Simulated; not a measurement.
Ti

Input file:

```
crystal:
  lattice:
    - [-1.62459, 1.641, 1.641]
    - [1.641, -1.62459, 1.641]
    - [1.641, 1.641, -1.62459]
  atoms:
    - { symbol: Ti, position: [0.0, 0.0, 0.0] }
kpoints:
  mp_grid: { grid: [14, 14, 14] }
scf:
  occupations: { method: fermi_dirac, width: 0.05 }
hamiltonian:
  xc: pbe
  pseudopotentials: { kind: paw }
output:
  forces: true
  stress: true
  eigenvalues: true
  efg: { contact_densities: true }
  write_density: true
  write_potential: true
  elf: true
  volumetric_format: npy
```

Run with:

```sh
dft run input.yaml --threads 1 --pin off --max-ram 3072MiB --backend cpu --events-out ev --progress --plain --runs-dir out
```

Below, planes, directions and counts refer to the conventional cell (a = 4.62 Å, b = 4.62 Å, c = 2.87 Å, α = 90.00°, β = 90.00°, γ = 120.00°).

Space group R-3m; changed on purpose from its base cell (equal xy, yz and zx shear strains of +1 %, PAW files); computed pressure about −2 GPa in this cell; computed without spin polarisation.

All numbers below come from DFT, PBE, PAW with the program's default frozen-core files, scalar-relativistic.

### What can the converged valence pseudo-density and electron localisation function tell about the bonding?

Ti–Ti (2.83 Å): the density is about 0.18 e/Å³ at the midpoint; the ELF is about 0.15 at the midpoint (no shared electron pair shows on this line).

### Metal or insulator at this level of theory?

It has no gap at the Fermi level in this calculation.

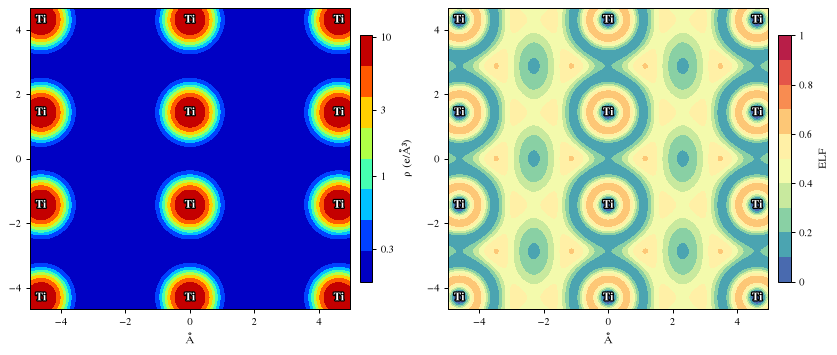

Computed valence pseudo-density and electron localisation function on the (100) plane of the conventional cell, in this order. 

Timing: the run behind this took 3.2 s of wall time on one thread of Intel Xeon Platinum 8488C (Sapphire Rapids), with a peak memory of 0.44 GiB. The host was shared, and the program was a development build.
